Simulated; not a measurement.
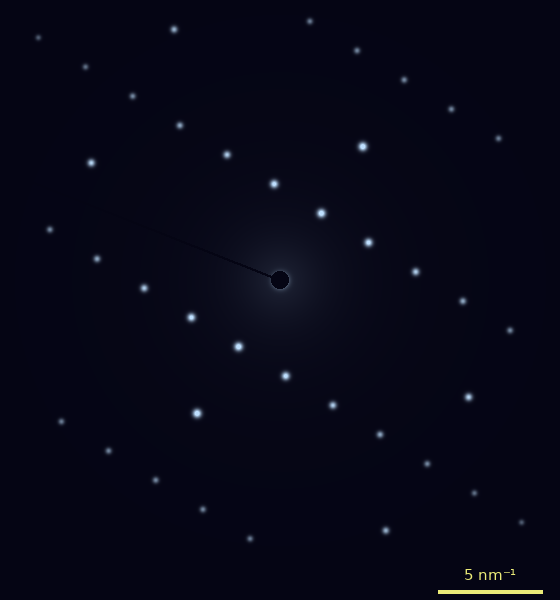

Kinematic zone-axis pattern, calculated for 200 keV electrons with B = 0.5 Å².

Candidate phases (model or computed cells):
A. Ta, space group P6_3/mmc (No. 194), a = 2.857 Å, c = 10.028 Å (hexagonal axes)
B. Ta, space group Pm-3n (No. 223), a = 5.29 Å
C. Ta, space group P6/mmm (No. 191), a = 4.86 Å, c = 2.73 Å (hexagonal axes)
D. Si, space group Ia-3 (No. 206), a = 6.659 Å

> Identify the phase and the zone axis.

Candidate B (Ta), along [110] or an equivalent direction. The spots form a rectangular net whose two shortest vectors correspond to d = 3.74 Å and 2.64 Å, 90.0° apart. They index as 1 -1 0 (itself too weak to see) and 0 0 2; no zone of the other candidates with indices up to 3 has this net. Some points of the net are extinct or too weak to see.

Run times: 4 timed runs behind this (inputs of 3 to 8 atoms) took 6.2 to 54 s of wall time each, on 1 to 2 threads of Intel Xeon Platinum 8259CL (Skylake/Cascade Lake), where recorded. Some hosts were shared with other jobs. The program was a development build.
